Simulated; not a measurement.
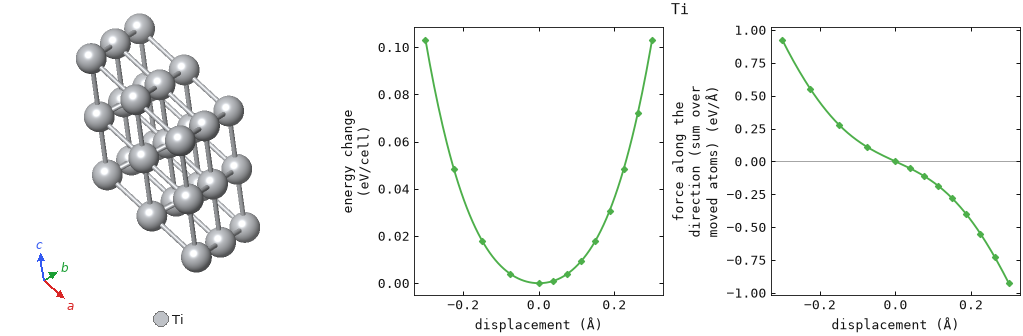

The figure shows the energy change and force along the direction (sum over moved atoms) against displacement for Ti, space group Im-3m (No. 229). The cell is drawn beside the plot.

Structure:
```xyz
8
Lattice="3.2820 3.2820 -3.2820 3.2820 -3.2820 3.2820 -3.2820 -3.2820 -3.2820" Properties=species:S:1:pos:R:3 pbc="T T T"
Ti   -1.6410   -1.6410   -1.6410
Ti    0.0000    0.0000   -3.2820
Ti    0.0000   -3.2820    0.0000
Ti    1.6410   -1.6410   -1.6410
Ti    0.0000    0.0000    0.0000
Ti    1.6410    1.6410   -1.6410
Ti    1.6410   -1.6410    1.6410
Ti    3.2820    0.0000    0.0000
```

How it was computed, with an electronic-structure code: one atom of a crystal moved along a line, all else fixed, by plane-wave density functional theory with PAW datasets, free energies less that of the undisturbed cell; scalar-relativistic. Level: r2SCAN, no spin polarisation.

wave cutoff 500 eV; k mesh 10×10×10; occupations Gaussian; smearing width 0.15 eV; k shift (0, 0, 0) (mesh steps); start as given; moved atom 1; direction (0.5774, 0.5774, 0.5774) (Cartesian unit vector).

The points at displacement −0.225, −0.075, 0.15 and 0.3 follow from computed ones by symmetry.

Is the given structure stable along this path?

Yes: the energy rises on both sides of the starting structure, which is therefore a minimum along this path.

How does the force along the direction (sum over moved atoms) vary with displacement?

It falls from 0.93 eV/Å at displacement −0.3000 Å to −0.93 eV/Å at 0.3000 Å, and changes sign near 0.000 Å.

What does the calculation give for the harmonic force constant k (E = k x²/2 near the start)?

1.32 eV/Å².

Caveats: reference crystal is not relaxed.

Time and hardware: 9 of the runs behind this (r2SCAN single point; inputs of 8 atoms) needed 13 to 54 s of wall time each (median 44 s), on 2 threads of Intel Xeon 6975P-C (Granite Rapids). Launch command: `dft run input.yaml --threads 2 --pin off --max-ram 5120MiB --backend cpu --events-out ev --progress --plain --runs-dir out`. The hosts were shared, and the program was a development build.
